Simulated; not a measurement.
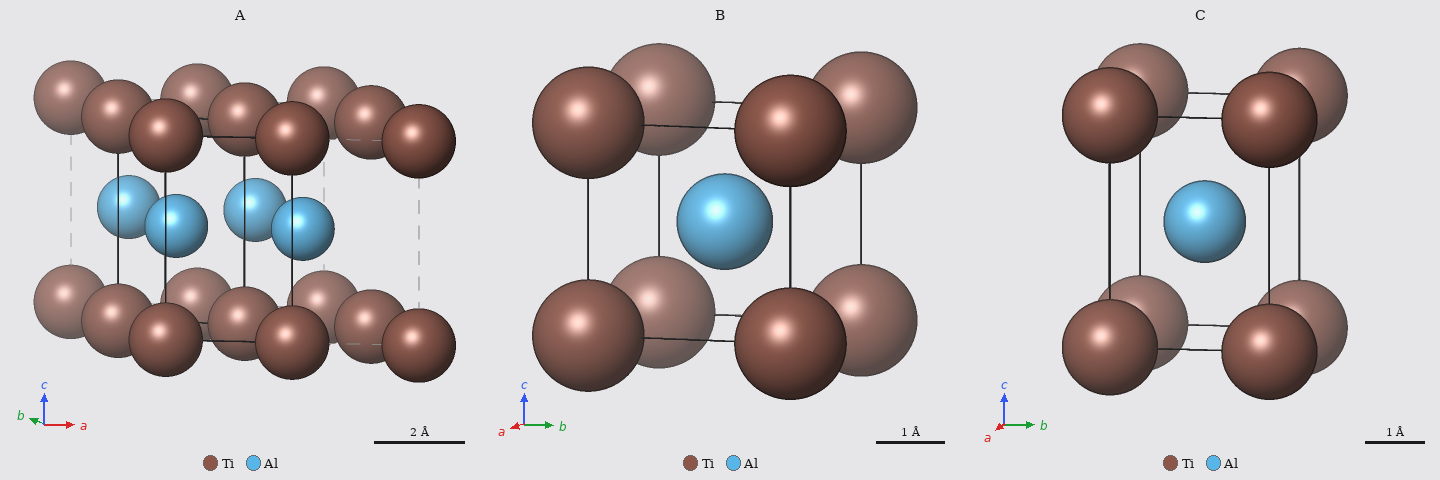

Three structures of TiAl, each relaxed (cell and atoms) at zero pressure; conventional cells in solid outline, small ones repeated, each panel with its own scale. Alike in all runs: unnamed code; functional PBEsol; potentials all-electron LAPW, scalar-relativistic; basis error allowed 0.001 eV/atom; occupations fermi-dirac, width 0.05 eV; no spin polarisation; no spin-orbit coupling.

Name the structure in each panel.

A: 2 atoms a cell on a primitive hexagonal lattice, P-6m2; B: caesium chloride (CsCl, B2) type, Pm-3m; C: CuAu (L1₀) type, P4/mmm.

Rank them by energy, lowest first.

C, then B (+142 meV/atom) and A (+159 meV/atom), static energies at zero smearing.

Collect the results in a table.

| panel | space group | E − E(lowest) (meV/atom) | volume (Å³/atom) |
| --- | --- | --- | --- |
| C | P4/mmm | 0 | 15.8 |
| B | Pm-3m | 142 | 15.7 |
| A | P-6m2 | 159 | 16.2 |

The starts are database entries or structure types tried for this composition, and the most stable form need not be among them.

Timing: 3 timed runs behind this (PBEsol cell relaxation; inputs of 2 atoms) needed 13 to 42 s of wall time each, on one thread of Arm Neoverse V1 or Arm Neoverse V2. The hosts were shared, and the program was a development build.
